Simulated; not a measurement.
The structure in question:

```yaml
crystal:
  lattice:
    - [4.78000, 0.00000, 0.00000]
    - [-2.39000, 4.13960, 0.00000]
    - [0.00000, 0.00000, 6.56400]
  atoms:
    - { symbol: Ta, position: [0.50000, 0.00000, 0.50000] }
    - { symbol: Ta, position: [0.50000, 0.50000, 0.83333] }
    - { symbol: Ta, position: [0.00000, 0.50000, 0.16667] }
    - { symbol: Si, position: [0.15893, 0.31786, 0.50000] }
    - { symbol: Si, position: [0.84107, 0.15893, 0.83333] }
    - { symbol: Si, position: [0.68214, 0.84107, 0.16667] }
    - { symbol: Si, position: [0.84107, 0.68214, 0.50000] }
    - { symbol: Si, position: [0.15893, 0.84107, 0.83333] }
    - { symbol: Si, position: [0.31786, 0.15893, 0.16667] }
```

**Before looking at a picture, describe the arrangement of atoms.**

The stoichiometry is TaSi₂. The atoms follow space group P6_222 (No. 180); the Bravais lattice is primitive hexagonal. It has 9 atoms to the cell (3 Ta, 6 Si).

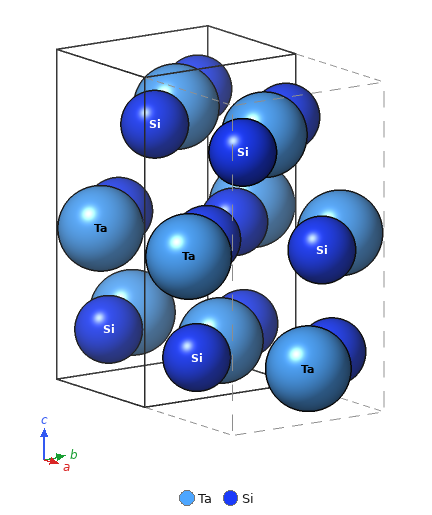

The image is a spheres-only drawing of a crystal, viewed slightly off an axis. The solid frame is a single conventional unit cell within a 2×1×1 block.

The initial geometry was a structure as deposited in the Crystallography Open Database. The atoms were relaxed in a fixed cell with DFT, PBE, plane-wave PAW, scalar-relativistic.

Run time: the run behind this (9 atoms in its input) took 78 s of wall time on one thread of Arm Neoverse N1, with a peak memory of 0.46 GiB. Launch command: `dft run input.yaml --threads 1 --pin off --max-ram 3072MiB --backend cpu --events-out ev --progress --plain --runs-dir out`. The host was shared, and the program was a development build.
